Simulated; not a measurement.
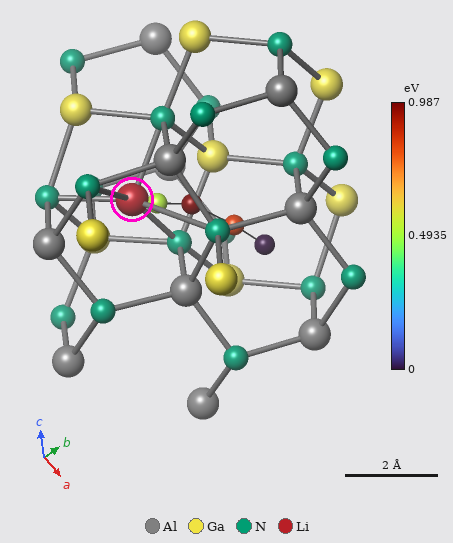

A search for the minimum-energy path of a defect cell of composition LiAl4Ga4N8 (17 atoms in the cell) by the nudged elastic band. Images are numbered from 0 (start) to 4 (end). The start is drawn whole; smaller spheres mark the moving atoms (Li) in the later images, joined by lines and coloured by the energy of the image relative to the start. Style: ball-and-stick. Shown: the atoms within 4.6 Å of the middle of the path, slightly off an axis. The moving atom is ringed, with any periodic copies. Bonds to atoms that aren't drawn are left out.

Computed with DFT PBE, scalar-relativistic, plane waves, PAW.

Input
```yaml
crystal:
  lattice:
    - [1.5861104019, -2.7472238026, 5.1427755772]
    - [1.5861104019, -2.7472238026, -5.1427755772]
    - [3.1722208039, 5.4944476051, 0.0]
  atoms:
    - { symbol: Al, position: [0.998257697, 0.0068597227, 0.5034260638] }
    - { symbol: Al, position: [0.5099336813, 0.5137327917, 0.5219767641] }
    - { symbol: Al, position: [0.9992455545, -0.0190087057, -0.0054836563] }
    - { symbol: Al, position: [0.5152141061, 0.4969596537, -0.0054866763] }
    - { symbol: Ga, position: [0.8991707886, 0.4206418924, 0.3333348556] }
    - { symbol: Ga, position: [0.4143794104, 0.9358540962, 0.333331811] }
    - { symbol: Ga, position: [0.9155765622, 0.4097665249, 0.823650518] }
    - { symbol: Ga, position: [0.4222044115, 0.915824173, 0.8363393211] }
    - { symbol: "N", position: [0.7112769867, 0.6167869363, 0.3373215417] }
    - { symbol: "N", position: [0.2222240077, 0.1277385108, 0.3373226649] }
    - { symbol: "N", position: [0.7336788949, 0.6037449828, 0.8357311449] }
    - { symbol: "N", position: [0.2284067064, 0.1098044099, 0.8365220761] }
    - { symbol: "N", position: [0.8101622482, 0.1869454678, 0.4954210581] }
    - { symbol: "N", position: [0.3102950992, 0.6888493706, 0.497452838] }
    - { symbol: "N", position: [0.824112318, 0.1797912908, -0.0011890477] }
    - { symbol: "N", position: [0.3207121417, 0.676386918, -0.0011909821] }
    - { symbol: Li, position: [0.2181528044, 0.4577847188, 0.1742458576] }
basis:
  ecutwfc: 420
  xc_grid: 2
kpoints:
  mp_grid: { grid: [2, 2, 2], shift: [0.5, 0.5, 0.5] }
hamiltonian:
  xc: pbe
scf:
  occupations: { method: gaussian, width: 0.02 }
output:
  forces: true
neb:
  images: 3
  f_tol: 0.05
  max_iterations: 70
  order_check: false
  final_atoms:
    - { symbol: Al, position: [1.0082439723, 0.0120430828, 0.5219767641] }
    - { symbol: Al, position: [0.4965663411, 0.5051683668, 0.5034260638] }
    - { symbol: Al, position: [1.0135250494, -0.0047292108, -0.0054836563] }
    - { symbol: Al, position: [0.49755367, 0.4792992176, -0.0054866763] }
    - { symbol: Ga, position: [0.9126929633, 0.4341640671, 0.3333348556] }
    - { symbol: Ga, position: [0.3974777148, 0.9189524006, 0.333331811] }
    - { symbol: Ga, position: [0.9205151482, 0.4141349096, 0.8363393211] }
    - { symbol: Ga, position: [0.4138839931, 0.9080739558, 0.823650518] }
    - { symbol: "N", position: [0.7205346053, 0.6260445549, 0.3373215417] }
    - { symbol: "N", position: [0.2095841541, 0.1150986572, 0.3373226649] }
    - { symbol: "N", position: [0.7267176663, 0.6081153697, 0.8365220761] }
    - { symbol: "N", position: [0.2319861621, 0.10205225, 0.8357311449] }
    - { symbol: "N", position: [0.8086034675, 0.1871577388, 0.497452838] }
    - { symbol: "N", position: [0.3084755903, 0.6852588099, 0.4954210581] }
    - { symbol: "N", position: [0.8190196615, 0.1746986343, -0.0011890477] }
    - { symbol: "N", position: [0.3224220999, 0.6780968762, -0.0011909821] }
    - { symbol: Li, position: [0.7164611388, 0.9560930533, 0.1742458576] }
```

Command:
```bash
dft run input.yaml --threads 4 --pin off --max-ram 10240MiB --backend cpu --events-out ev --progress --plain --runs-dir out
```

Q: Describe the path and its energy.

A: The Li atom travels furthest, 3.16 Å from end to end, along [1 1 0], on a path that bends up to 0.43 Å away from the straight line. At the highest image its nearest neighbour (N) is 1.82 Å away, against 1.91 Å at the start, and the surrounding atoms stand up to 0.45 Å off the mean of their end positions. The two ends have the same energy, and the highest point, image 2, lies 0.99 eV above the start. The band is converged.

Limits of the set-up: the cell has an odd number of electrons but was run without spin polarisation; the k-point mesh may be coarse for a cell with partly filled bands; the periodic images lie only 6.0 Å apart, so the values are limited by the cell's size.

A run of the PBE path search behind this (17 atoms in its input) needed 96 s of wall time on 4 threads of Intel Xeon Platinum 8259CL (Skylake/Cascade Lake), with a peak memory of 0.86 GiB. The host was shared with other jobs. The program was a development build.
